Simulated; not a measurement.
System: InP, space group F-43m (No. 216).

The given structure:
```
CELL_PARAMETERS angstrom
2.95357 -2.95357 0.00000
2.95357 0.00000 -2.95357
5.90714 5.90714 5.90714
ATOMIC_POSITIONS crystal
In 0.00000 0.00000 0.79170
In 0.33333 0.33333 0.45837
In 0.66667 0.66667 0.12503
P 0.66667 0.66667 0.87503
P 0.00000 0.00000 0.54170
P 0.33333 0.33333 0.20837
```

How it was computed, with an electronic-structure code: rigid slide of a crystal across a plane by tilting cell vector c, one fault a cell, unrelaxed, by plane-wave density functional theory with PAW datasets, free energies less that of the undisturbed cell; scalar-relativistic. Level: r2SCAN, no spin polarisation.

```tsv
setting	value
wave cutoff	500 eV
k mesh	7×7×3
occupations	Gaussian
smearing width	0.05 eV
k shift	(0, 0, 0) (mesh steps)
start	relaxed
height of the cut	0 (fraction of cell vector c)
slip vector	(1, 1) (multiples of cell vectors a and b)
```

Predict the fault energy against slip. The slip takes the values 0.0000, 0.0833, 0.1667, 0.2500, 0.3333, 0.4167, 0.5000, 0.5833, 0.6667, 0.7500, 0.8333, 0.9167.

The highest fault energy among the points, a lower bound to the barrier to rigid slip along this vector, is 1520 mJ/m² at slip 0.333; a local minimum of 1030 mJ/m² at slip 0.583 lies on this line, which needn't make it a metastable fault. The spacing at cut is 2.56 Å.

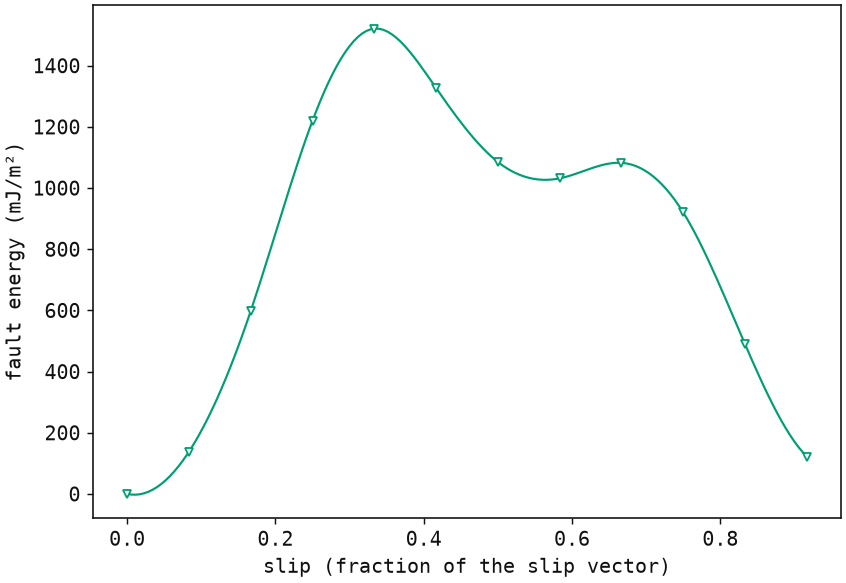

Note: odd k mesh can miss points on the zone edge.

Timing: 12 of the runs behind this (r2SCAN single point; inputs of 6 atoms) needed 12 to 28 s of wall time each (median 22 s), on 2 threads of Intel Xeon Platinum 8175M (Skylake/Cascade Lake). Launch command: `dft run input.yaml --threads 2 --pin off --max-ram 5120MiB --backend cpu --events-out ev --progress --plain --runs-dir out`. The hosts were shared with other jobs. The program was a development build.
